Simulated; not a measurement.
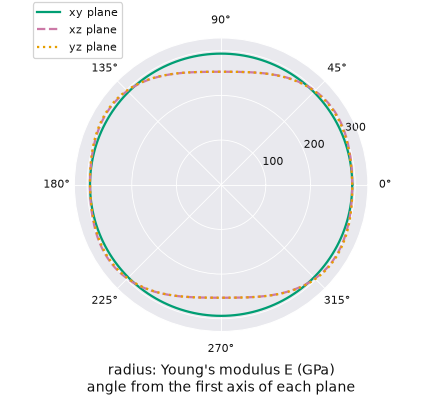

Method: elastic stress-strain coefficients at zero temperature from small strains of the given cell, Voigt order xx yy zz yz xz xy, Cartesian axes of the cell vectors; plane waves with PAW datasets, Γ-centred k mesh. Level: PBE, no spin polarisation.

wave cutoff 420 eV; k mesh 18×18×18; occupations Fermi–Dirac; smearing width 0.15 eV; ions clamped; strain amplitude 0.005.

Starting cell:
```xyz
3
Lattice="1.5420 0.8903 4.8388 -1.5420 0.8903 4.8388 0.0000 -1.7805 4.8388" Properties=species:S:1:pos:R:3 pbc="T T T"
Ti    0.0000    0.0000    3.5610
Ti    0.0000    0.0000   10.9555
C     0.0000    0.0000    7.2582
```

Figure. Young's modulus as a function of direction in the xy, xz and yz planes for Ti₂C, space group R-3m (No. 166).

Over all directions E runs from 253 to 304 GPa, a ratio of 1.20. E is 293 GPa along x, 293 GPa along y and 253 GPa along z, and 303 GPa along the body diagonal x + y + z. The Hill averages are K = 181 GPa and G = 119 GPa with the ions clamped, Poisson's ratio 0.23; K/G = 1.52, below Pugh's empirical 1.75, a sign of brittle behaviour.

Limits of the calculation: metal sensitive to the k mesh.

The PBE elastic-constant run behind this (3 atoms in its input) needed 5.5 min (wall time) on one thread of AMD EPYC 7R43 (Zen 3), with a peak memory of 1.4 GiB. Launch command: `dft run input.yaml --threads 1 --pin off --max-ram 3072MiB --backend cpu --events-out ev --progress --plain --runs-dir out`. The host was shared, so the time is rough. The program was a development build.
